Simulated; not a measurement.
CsBH4, space group F-43m (No. 216), a = 7.225 Å, b = 7.225 Å, c = 7.225 Å, α = 90.00°, β = 90.00°, γ = 90.00°

```csv
site,Wyckoff,x,y,z
Cs,4a,0.0000,0.0000,0.0000
B,4b,0.5000,0.0000,0.0000
H,16e,0.0987,0.4013,0.0987
```

Origin: the end point of a relaxation with the program, DFT PBEsol, scalar-relativistic, plane waves, PAW.

> Describe the coordination of Cs.

CsH12: a clearly distorted truncated tetrahedron (coordination number 12, S = 1.11; next best icosahedron, S = 14.3). Bonds: 12 × Cs–H 3.07 Å. The next neighbour, not counted, lies at 3.61 Å.

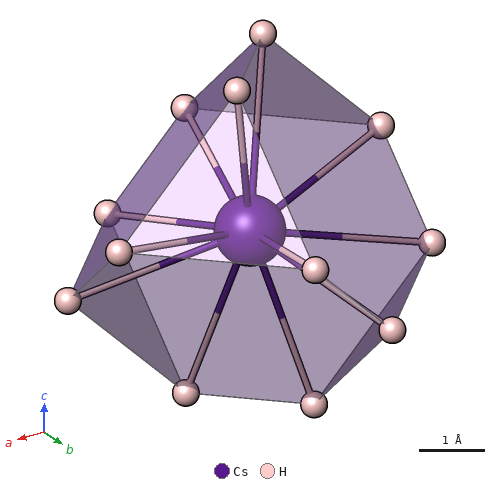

The polyhedron about Cs. Continuous shape measures are computed against ideal polyhedra (0 is ideal; above about 3 the distortion is strong).

Cost: the PBEsol cell relaxation behind this (6 atoms in its input) took 1.5 s of wall time on 4 threads (processor not recorded). The program was a development build.
